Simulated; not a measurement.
Read the following structure.

```yaml
crystal:
  lattice:
    - [4.21432, 0.00000, 0.00000]
    - [0.00000, 4.21432, 0.00000]
    - [0.00000, 0.00000, 6.73733]
  atoms:
    - { symbol: In, position: [0.00000, 0.00000, 0.00000] }
    - { symbol: Sb, position: [0.00000, 0.50000, 0.25000] }
    - { symbol: In, position: [0.50000, 0.50000, 0.50000] }
    - { symbol: Sb, position: [0.50000, 0.00000, 0.75000] }
```

**Interpret the file: composition, symmetry and coordination.**

Formula: InSb. The lattice is body-centred tetragonal and the space group I-4m2 (No. 119). The cell has 4 atoms, namely 2 In, 2 Sb. Each In atom has four Sb in a distorted tetrahedral arrangement at 2.70 Å around it. Around each Sb lie four In in a distorted tetrahedral arrangement at 2.70 Å. The bonds build a three-dimensional framework.

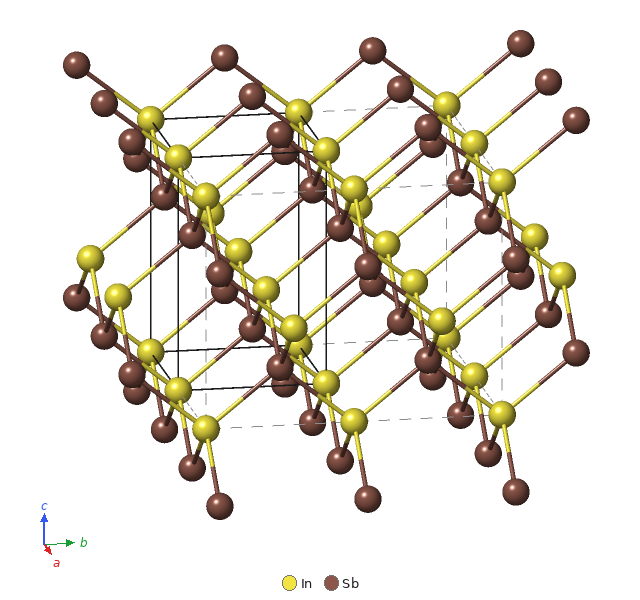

Ball-and-stick representation of a periodic structure, projected slightly off an axis. The solid frame is a single conventional unit cell within a 2×2×1 block. Outside the box, the atoms bonded to those within are drawn.

Starting structure: a structure as deposited in the Crystallography Open Database. The cell was then strained or its atoms displaced on purpose. The program was used for an electronic-structure calculation on it.

At this level of theory the run's own cell isn't at rest (compressed, at 10 GPa), so its distances can differ from those at equilibrium, the more so the softer the solid.

Time and hardware: the r2SCAN single point behind this (2 atoms in its input) took 32 s of wall time on one thread of Arm Neoverse V1, with a peak memory of 0.59 GiB. Launch command: `dft run input.yaml --threads 1 --pin off --max-ram 2560MiB --backend cpu --events-out ev --progress --plain --runs-dir out`. The host was shared, and the program was a development build.
